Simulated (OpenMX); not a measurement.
## Energy of MoW along an even scaling of the cell

System: MoW (Cmmm, 2 atoms in the cell).
Method: Kohn-Sham DFT of a periodic cell, PBE, OpenMX 2013 PBE set, no spin polarisation (OpenMX 3.8.5).

The 7 runs differ only in the geometry, by an even scaling of the cell at fixed fractional positions. The structure derives from a Materials Project entry.

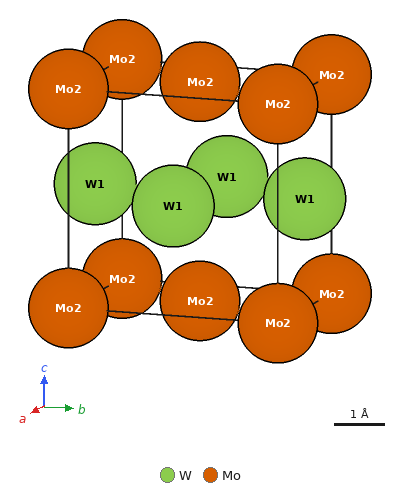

Figure 1. The structure of run 4 (spheres-only view of the cell 2 times as large as that of the calculation, set on its symmetry axes, seen slightly off an axis; atoms are numbered from 1 in the order of the input). An atom can appear more than once, as a periodic image.

## Input of run 4
```
System.CurrrentDirectory             ./
System.Name                          MoW
DATA.PATH                            ./DFT_DATA13
level.of.stdout                      1
level.of.fileout                     0
Species.Number                       2
<Definition.of.Atomic.Species
  W   W7.0-s3p2d2f1          W_PBE13
  Mo  Mo7.0-s3p2d2           Mo_PBE13
Definition.of.Atomic.Species>

Atoms.Number                         2
Atoms.SpeciesAndCoordinates.Unit     FRAC
<Atoms.SpeciesAndCoordinates
    1  W     0.5000000000    0.5000000000    0.5000000000   6.000  6.000
    2  Mo    0.0000000000    0.0000000000    0.0000000000   7.000  7.000
Atoms.SpeciesAndCoordinates>

Atoms.UnitVectors.Unit               Ang
<Atoms.UnitVectors
     1.5792827000   -2.2342993900    0.0000000000
     1.5792827000    2.2342993900    0.0000000000
     0.0000000000    0.0000000000    4.4865940400
Atoms.UnitVectors>

scf.XcType                           GGA-PBE
scf.SpinPolarization                 off
scf.ElectronicTemperature            580.226
scf.energycutoff                     400.0
scf.maxIter                          100
scf.EigenvalueSolver                 band
scf.Kgrid                            11 11 7
scf.Mixing.Type                      rmm-diisk
scf.Init.Mixing.Weight               0.05
scf.Min.Mixing.Weight                0.001
scf.Max.Mixing.Weight                0.3
scf.Mixing.History                   25
scf.Mixing.StartPulay                8
scf.criterion                        1.0e-8
scf.stress.tensor                    on
MD.Type                              nomd
```

Command:
```bash
openmx MoW.dat -nt 1 > MoW.std
```

Lattice vectors (Å) and fractional positions of run 4:
```
   1.579283   -2.234299    0.000000
   1.579283    2.234299    0.000000
   0.000000    0.000000    4.486594
W   0.500000  0.500000  0.500000
Mo  0.000000  0.000000  0.000000
```

Run 5 has the same physical settings and fractional positions; its lattice vectors (Å) are:
```
   1.589742   -2.249097    0.000000
   1.589742    2.249097    0.000000
   0.000000    0.000000    4.516307
```

## Results, with one run withheld

| run | volume per atom (Å³) | free energy per atom, from the lowest run given (meV) |
| --- | --- | --- |
| 1 | 14.881 | 89.86 |
| 2 | 15.198 | 45.48 |
| 3 | 15.515 | 16.02 |
| 4 | 15.831 | 0.00 |
| 5 | 16.148 | ? |
| 6 | 16.465 | 3.47 |
| 7 | 16.781 | 20.70 |

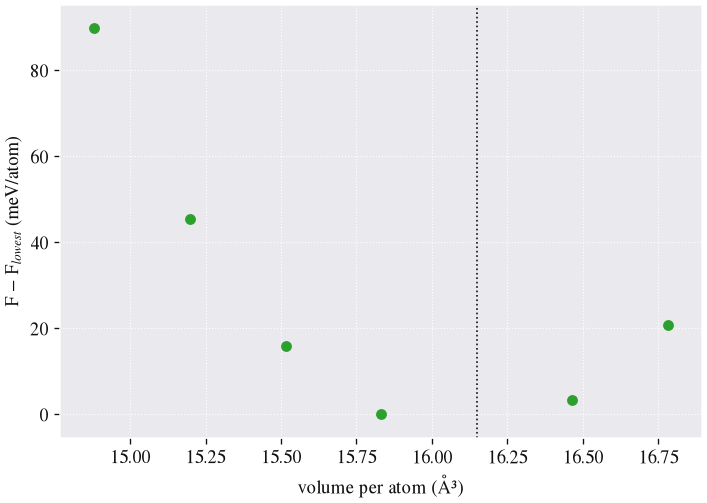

Figure 2. Free energy per atom of the runs given; the dotted line marks run 5.

Fit the runs given and predict run 5.

A cubic polynomial in V^(−2/3) (the Birch–Murnaghan form), fitted to the 6 runs given, misses them by at most 0.02 meV per atom. With x = V^(−2/3) − 0.15912 Å⁻², it reads F = 2.7181 + 5953.2 x + 1.3256e+06 x² − 1.8199e+05 x³ (meV per atom). At run 5 it gives −3.80 meV per atom, and the run itself gives −3.77. The fit has its minimum at 16.094 Å³ per atom, where V d²F/dV² gives 289 GPa. Cell shape and fractional positions are held, so this is the stiffness under even scaling; the relaxed bulk modulus wasn't computed.

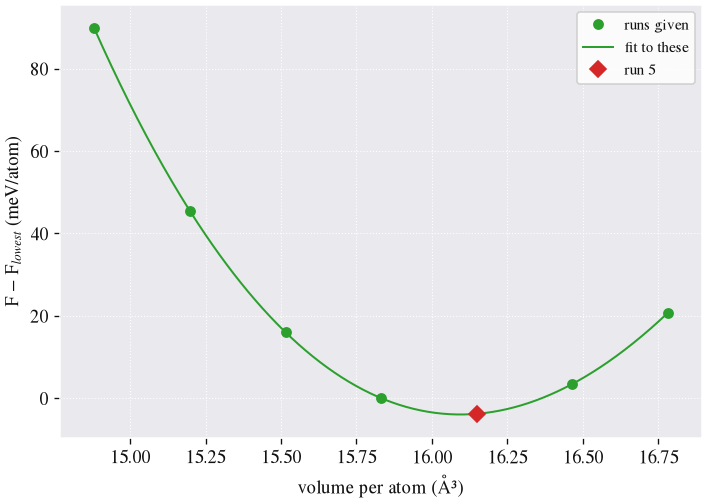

Figure 3. The fit and the withheld run.

## Some lines of the output (run 5)
```
[...]
  Cell_Volume =    217.943888275796 (Bohr^3)
        Total energy (Hartree) at MD = 1
   kloop=0
   kloop=1
   kloop=423
```

Notes: Spin–orbit coupling is left out, which matters for W. With a small basis of atomic orbitals these values can differ much from converged plane-wave results.

Timing: 7 timed runs behind this (PBE single point; inputs of 2 atoms) took 3.8 to 6.6 min of wall time each (median 4.3 min), on one thread of Intel Xeon 6975P-C (Granite Rapids). The hosts were shared with other jobs.
